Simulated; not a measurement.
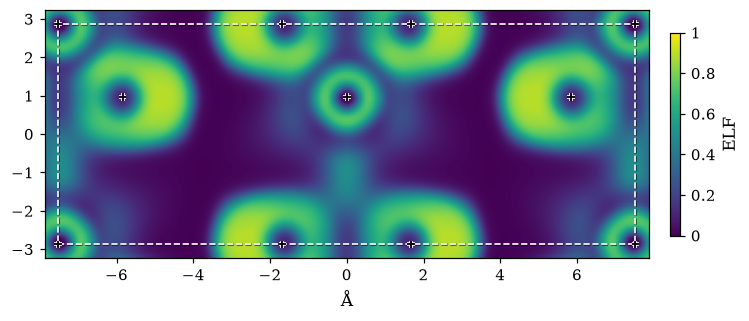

The ELF on a plane through atoms (crosses mark nuclei in the plane).

Computed with DFT PBE, scalar-relativistic, plane waves, PAW.

Candidates:
A. HPt16Br (slab), a = 5.61 Å, b = 5.61 Å, c = 23.96 Å, α = 90.00°, β = 90.00°, γ = 90.00°. Relaxed with some atoms or directions held in place (force components of up to 0.8 eV/Å remain).
B. TiAl, a = 6.83 Å, b = 6.85 Å, c = 7.45 Å, α = 76.95°, β = 75.91°, γ = 85.03°. Space group P1; a generated structure, not necessarily the stable one; computed without spin polarisation.
C. WSe2, a = 3.32 Å, b = 3.32 Å, c = 15.04 Å, α = 90.00°, β = 90.00°, γ = 120.00°. Space group P6₃/mmc; a cell that goes back to a database of computed crystals (as listed there, or changed since), not necessarily the ambient phase.

Question: Which system is this?

Answer: Candidate C: WSe2 on the (110) plane of the conventional cell, which holds W and Se. W–Se (2.55 Å): the ELF is about 0.55 at the midpoint.

Run times: 3 timed runs behind this (inputs of 6 to 20 atoms) took 36 s to 11 min of wall time each, on 2 to 4 threads of Arm Neoverse V1 or Intel Xeon 6975P-C (Granite Rapids). The hosts were shared, and the program was a development build.
